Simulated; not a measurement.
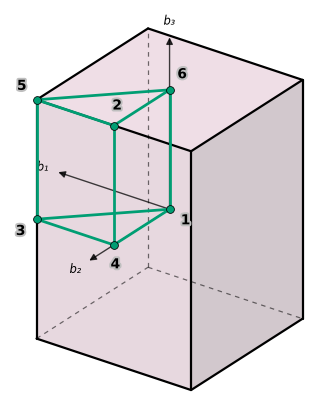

Crystal: Ba2TaBiO6, coordinates from a relaxation with the program, DFT PBE, scalar-relativistic, plane waves, PAW. The first Brillouin zone of a primitive tetragonal lattice (tP; extended symbol tP1) is drawn with its special points numbered. All values are computed from the atomic coordinates in the standard setting (tolerance 0.002 Å).

a = 6.146 Å, b = 6.146 Å, c = 4.350 Å, α = 90.00°, β = 90.00°, γ = 90.00°.

Labels and path follow the convention of Hinuma et al. (2017), as computed by seekpath; the arrows show the directions of the reciprocal primitive vectors b₁, b₂, b₃, in which coordinates are given.

Which special point is each number?

Answer.
| no. | label | coordinates |
| --- | --- | --- |
| 1 | Γ | (0, 0, 0) |
| 2 | R | (0, 1/2, 1/2) |
| 3 | M | (1/2, 1/2, 0) |
| 4 | X | (0, 1/2, 0) |
| 5 | A | (1/2, 1/2, 1/2) |
| 6 | Z | (0, 0, 1/2) |

The PBE cell relaxation behind this (10 atoms in its input) needed 96 s of wall time on 2 threads of Intel Xeon Platinum 8375C (Ice Lake), with a peak memory of 0.76 GiB. The host was shared with other jobs. The program was a development build.
